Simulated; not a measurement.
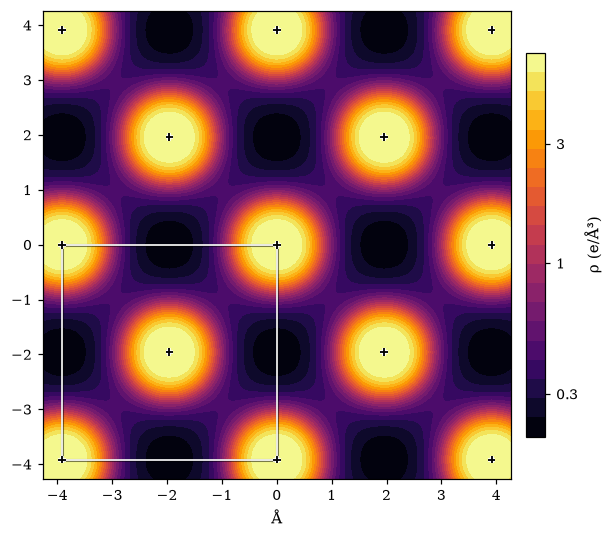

The valence electron density on a plane through atoms (crosses mark nuclei in the plane).

These are results of DFT PBE, scalar-relativistic, plane waves, PAW, not measurements.

Candidates:
A. CdTe, a = 6.41 Å, b = 6.41 Å, c = 6.41 Å, α = 90.00°, β = 90.00°, γ = 90.00°. Space group F-43m; computed pressure about 4 GPa in this cell.
B. ZnO, a = 3.25 Å, b = 3.25 Å, c = 14.91 Å, α = 90.00°, β = 90.00°, γ = 120.00°. Space group P3m1; not relaxed (largest force 1.5 eV/Å).
C. Re, a = 3.92 Å, b = 3.92 Å, c = 3.92 Å, α = 90.00°, β = 90.00°, γ = 90.00°. Space group Fm-3m; computed without spin polarisation.

Q: Which system is this?

A: Candidate C: Re on the (010) plane of the conventional cell, which holds Re. Re–Re (2.77 Å): ρ at the midpoint is about 0.42 e/Å³.

Cost: 3 timed runs behind this took 6.5 to 9.4 s of wall time each, on 1 to 2 threads of Arm Neoverse V1 or Intel Xeon 6975P-C (Granite Rapids). The hosts were shared, so the times are rough. The program was a development build.
